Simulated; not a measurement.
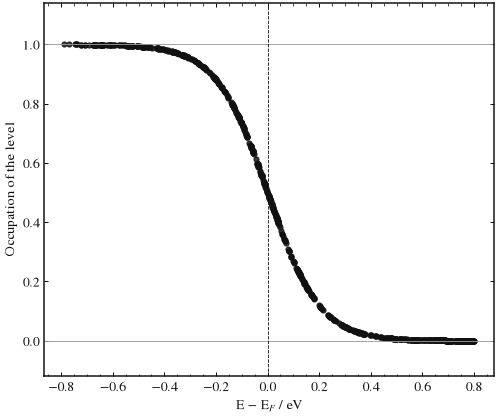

Occupations of the one-electron levels of the k mesh against their energy, from a run on VS2, space group P-3m1, 6 atoms in the cell, with the program.

Name the smearing function and its width.

Answer. Fermi-Dirac smearing with a width of 0.1 eV. The occupations stay between 0 and 1 and have long exponential tails; the slope at the Fermi level is 1/(4 × width).

The run behind this (6 atoms in its input) took 89 s (wall time) on one thread of Arm Neoverse V1. The host was shared, and the program was a development build.
